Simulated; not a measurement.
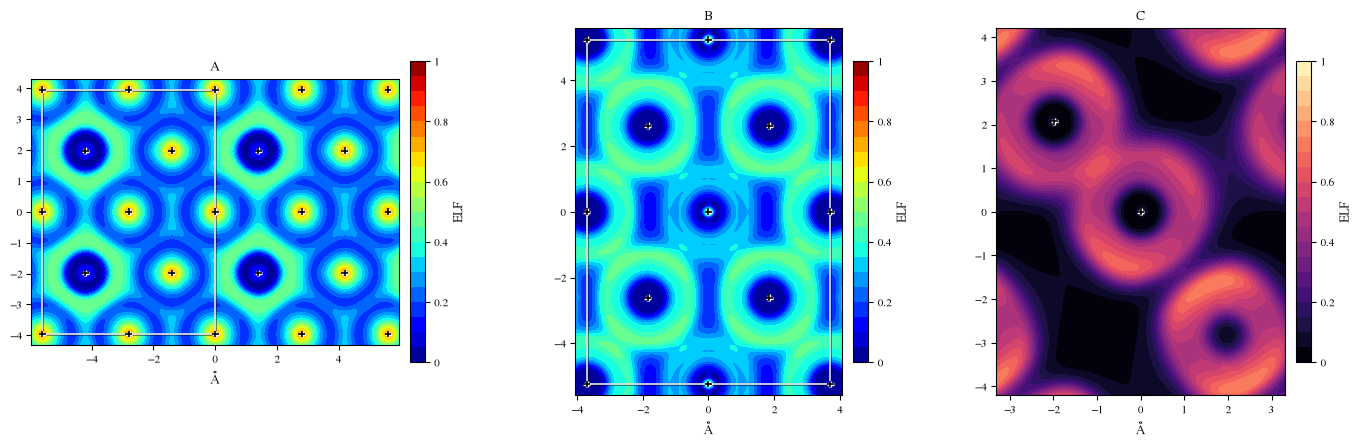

The ELF of 3 systems, each on a plane through atoms (crosses mark nuclei in the plane).

Theory: Kohn-Sham DFT of a periodic cell, PBEsol, built-in PAW.

System 1: Te, the (110) plane of the conventional cell. Space group P3₁21.

```yaml
crystal:
  lattice:
    - [4.45400, 0.00000, 0.00000]
    - [-2.22700, 3.85728, 0.00000]
    - [0.00000, 0.00000, 5.92400]
  atoms:
    - { symbol: Te, position: [0.73100, 0.73100, 0.00000] }
    - { symbol: Te, position: [0.00000, 0.26900, 0.66667] }
    - { symbol: Te, position: [0.26900, 0.00000, 0.33333] }
```

System 2: AlNi₃, the (110) plane of the conventional cell. Space group Fm-3m; a cell that goes back to a database of computed crystals (as listed there, or changed since), not necessarily the ambient phase; the program warned that a starting moment wasn't kept; spin-polarised, but the moments vanished.

System 3: GaSb₃, the (011) plane of the conventional cell. Space group Fm-3m; a cell that goes back to a database of computed crystals (as listed there, or changed since), not necessarily the ambient phase; computed pressure about −3 GPa in this cell.

```
Sb Ga
1.0
     7.41111    0.00000    0.00000
     0.00000    7.41111    0.00000
     0.00000    0.00000    7.41111
Sb Ga
12 4
Direct
  0.50000 0.00000 0.00000
  0.00000 0.50000 0.00000
  0.00000 0.00000 0.50000
  0.50000 0.50000 0.50000
  0.75000 0.25000 0.25000
  0.25000 0.75000 0.25000
  0.25000 0.25000 0.75000
  0.75000 0.75000 0.75000
  0.25000 0.25000 0.25000
  0.75000 0.75000 0.25000
  0.75000 0.25000 0.75000
  0.25000 0.75000 0.75000
  0.00000 0.00000 0.00000
  0.50000 0.50000 0.00000
  0.50000 0.00000 0.50000
  0.00000 0.50000 0.50000
```

Match each panel to its system.

Answer. Panel A is system 2, AlNi₃: the plane holds Ni and Al. Ni–Ni (2.43 Å): the ELF is about 0.25 at the midpoint: no localised pair shows between them. Panel B is system 3, GaSb₃: the plane holds Sb and Ga. Sb–Sb (3.21 Å): the ELF is about 0.45 at the midpoint. Panel C is system 1, Te: the plane holds Te. Te–Te (2.86 Å): the ELF peaks at about 0.65 between the atoms.

Timing: 3 timed runs behind this (PBEsol single point; inputs of 3 to 4 atoms) needed 2.9 to 8.8 s of wall time each, on one thread of Intel Xeon at 2.3 GHz. Launch command: `dft run input.yaml --threads 1 --pin off --max-ram 3584MiB --backend cpu --events-out ev --progress --plain --runs-dir out`. The hosts were shared, so the times are rough. The program was a development build.
